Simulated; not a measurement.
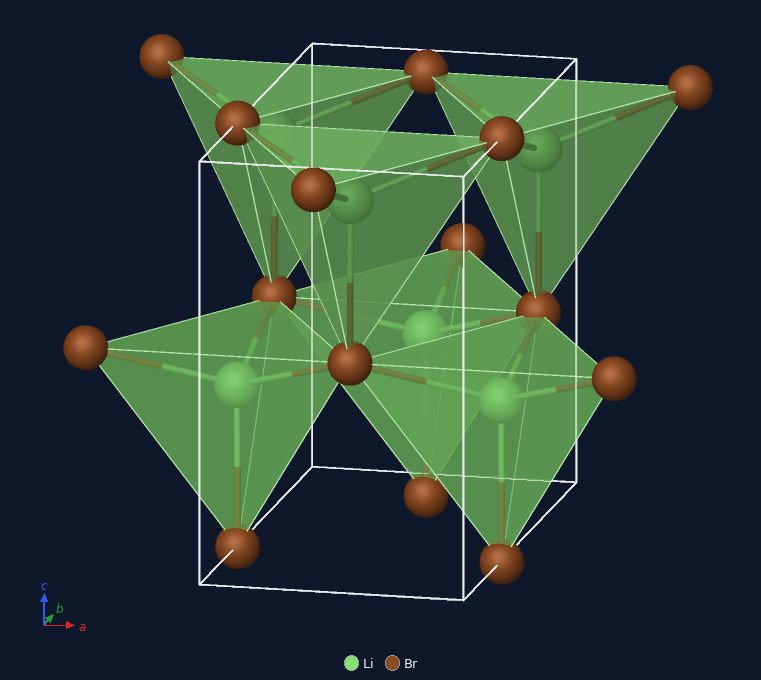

This polyhedral model is shown slightly off an axis. The outline marks the conventional unit cell. Some atoms of the next cells are drawn as well.

LiBr, space group Cmc2_1 (No. 36), a = 4.157 Å, b = 7.484 Å, c = 6.689 Å, α = 90.00°, β = 90.00°, γ = 90.00°. The structure comes from a structure listed in the Materials Project. The cell was then strained or its atoms displaced on purpose. An electronic-structure calculation with the program was run on it.

This one geometry was computed with an electronic-structure code (DFT, plane waves, PAW) at three levels of theory: PBE, HSE06 and r2SCAN. It was relaxed with r2SCAN and then strained.

Q: How does the band gap change with the level of theory?

A: PBE: a gap of 4.83 eV, direct; r2SCAN: a gap of 5.48 eV, direct; HSE06: a gap of 6.00 eV, direct.

Q: Collect the results in a table.

A:
| level | cutoff (eV) | k-mesh of the run's cell | gap (eV) | pressure (GPa) |
| --- | --- | --- | --- | --- |
| PBE | 420 | 12×12×4 | 4.83 | -0.3 |
| HSE06 | 420 | 6×6×4 | 6.00 | -0.6 |
| r2SCAN | 500 | 12×12×4 | 5.48 | -0.8 |

Gaps are taken on the k-mesh, the band path or extra points of each run.

Wall time of the runs with 4 atoms in the input: PBE single point, 9.5 s; r2SCAN single point, 16 s; HSE06 single point, 1.8 min. They ran on 4 threads of Arm Neoverse V1. Each time covers all that its run computed. The hosts were shared, and the program was a development build.
